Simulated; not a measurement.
LiSn₁₆S₃₂ (cell with a defect)

LiSn₁₆S₃₂ (cell with a defect), 49 atoms, a = 10.55 Å, b = 10.55 Å, c = 10.55 Å, α = 90.00°, β = 90.00°, γ = 90.00°.

Spin-polarised.

Computed with DFT PBE, scalar-relativistic, plane waves, PAW.

In a PAW calculation such maps are meaningful between the atoms, not at the nuclei.

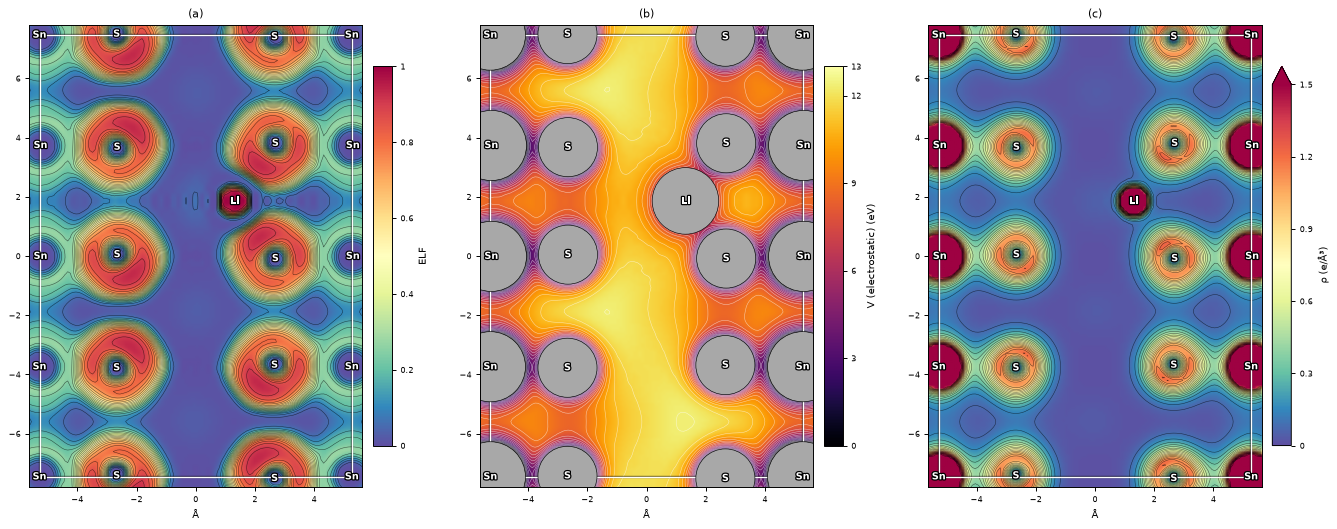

Figure 1. (a) ELF; (b) electrostatic potential energy of an electron; (c) valence electron density on the (101) plane of the calculation cell. Grey discs cover the atomic cores in the potential map.

### Interpret the plot.

The section cuts through Sn, S and Li sites.
Li–S (2.38 Å): the density is about 0.33 e/Å³ at the midpoint; the ELF peaks at about 0.95 in the valence shell of S, 0.9 Å from its nucleus, and is about 0.90 at the midpoint.
Sn–S (2.61 Å): ρ is about 0.42 e/Å³ halfway; the ELF peaks at about 0.85 in the valence shell of S, 0.8 Å from its nucleus, and is about 0.55 at the midpoint.
Between the atoms the lowest density in this plane is 0.006 e/Å³.
The ELF also peaks beside S, away from the bonds: lone-pair regions.
The features right at Li lie inside the PAW spheres, where the map follows smoothed inner orbitals and isn't to be read closely.
Outside the cores the potential energy rises away from the atoms and is highest about 2.3 Å from the nearest atoms; its zero is arbitrary.

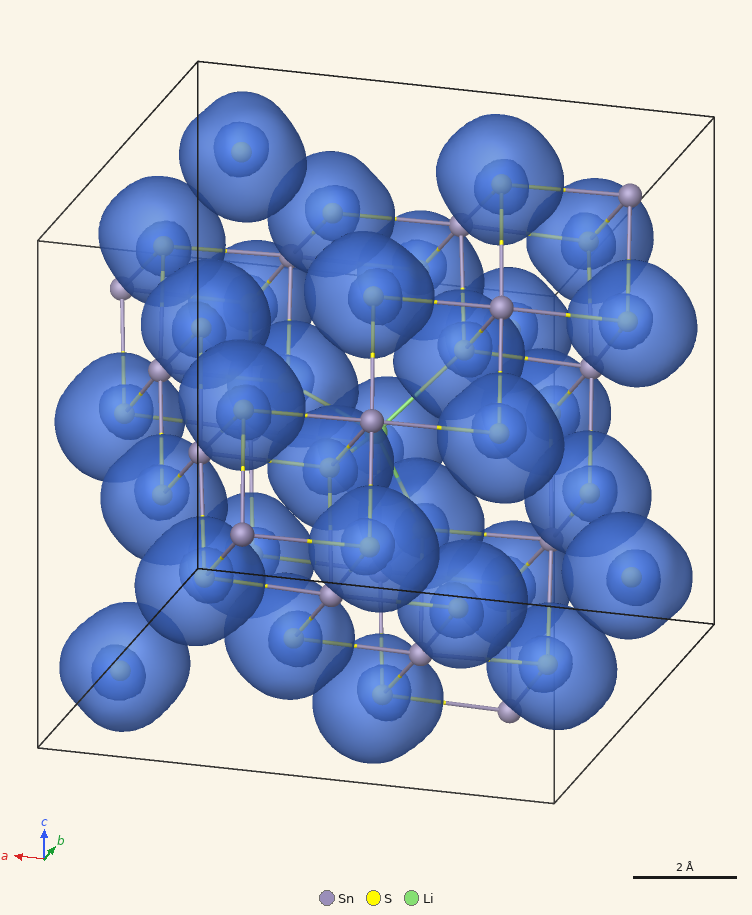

Figure 2. Isosurface of the ELF at 0.7 (blue), seen at an oblique angle. Core shells and regions of very low density are left out. Sticks mark near contacts.

### Identify the bonds, lone pairs and shells in this picture.

At this value the surface marks out 32 regions wrapped around S (the valence shell of each), counted in one cell of 49 atoms. Regions shared between cells count once.


 Sn–S (2.59 Å): the ELF peaks at about 0.85 in the valence shell of S, 0.8 Å from its nucleus, and is about 0.55 at the midpoint.

### Does the calculation give a band gap?

It has no gap at the Fermi level in this calculation.

The PBE relaxation behind this (49 atoms in its input) needed 2 min on 4 threads of Intel Xeon Platinum 8488C (Sapphire Rapids), with a peak memory of 3.1 GiB. Command: `dft run input.yaml --threads 4 --pin off --max-ram 10240MiB --backend cpu --events-out ev --progress --plain --runs-dir out`. The host was shared, and the program was a development build.
